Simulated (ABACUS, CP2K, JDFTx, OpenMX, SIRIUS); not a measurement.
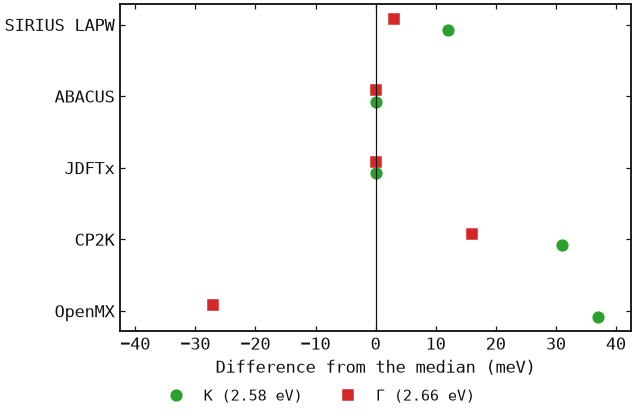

Direct gap at each named k point, for CdI2-type PtS2, space group P-3m1, 3 atoms in the cell, volume scaled by a factor 0.98; a = 3.519 Å, c = 5.005 Å (hexagonal axes). Five programs ran PBE (no spin polarisation, no spin-orbit coupling) on the same cell and 9×9×5 k mesh. The plot shows each result less the median of the plane-wave and all-electron runs, which the legend gives. The smallest gap over all k points computed is less than these values: 1.05 eV in SIRIUS LAPW, from the valence top at a point off the named ones to the conduction bottom at a point off the named ones.

Question: How well do the programs agree?

Answer: The plane-wave and all-electron programs (SIRIUS LAPW, ABACUS and JDFTx) agree within 13 meV at these points. CP2K departs by up to +31 meV (at K) and OpenMX departs by up to +37 meV (at K).

```
    program          kind  valence electrons  K (eV)  Γ (eV)
     OpenMX   local basis                 28   2.616   2.631
       CP2K   local basis                 30   2.610   2.674
      JDFTx   plane waves                 30   2.579   2.658
     ABACUS   plane waves                 30   2.579   2.658
SIRIUS LAPW  all-electron                  –   2.591   2.661
```

Settings. OpenMX 2013 PBE set, Pt7.0-s3p2d2f1, S7.0-s2p2d1f1, fixed grid of 36 × 36 × 60 points, Fermi-Dirac smearing of 0.05 eV (OpenMX 3.8.5). POTENTIAL_UZH Pt GTH-PBE-q18, S GTH-PBE-q6; TZVP-MOLOPT-PBE-GTH basis, Fermi-Dirac smearing of 0.05 eV (CP2K 2026.2). PseudoDojo-SR-PBE-0.5-standard, 1143 eV cutoff, Fermi-Dirac smearing of 0.05 eV (JDFTx). PseudoDojo NC SR 0.4.1 PBE standard, 1143 eV cutoff, Fermi-Dirac smearing of 0.05 eV (ABACUS 3.10.1). all-electron FP-LAPW, Fermi-Dirac smearing of 0.05 eV (SIRIUS 7.12.0).

Spin-orbit coupling is left out, which matters for Pt. LDA, GGA and most meta-GGA functionals understate gaps. CP2K and OpenMX: the basis of atomic orbitals isn't converged, which shifts gaps and empty levels.

Wall-clock times with 3 atoms in the input: PBE single point in CP2K, 23 s on one thread. The times give a sense of scale. The hosts were shared with other jobs.
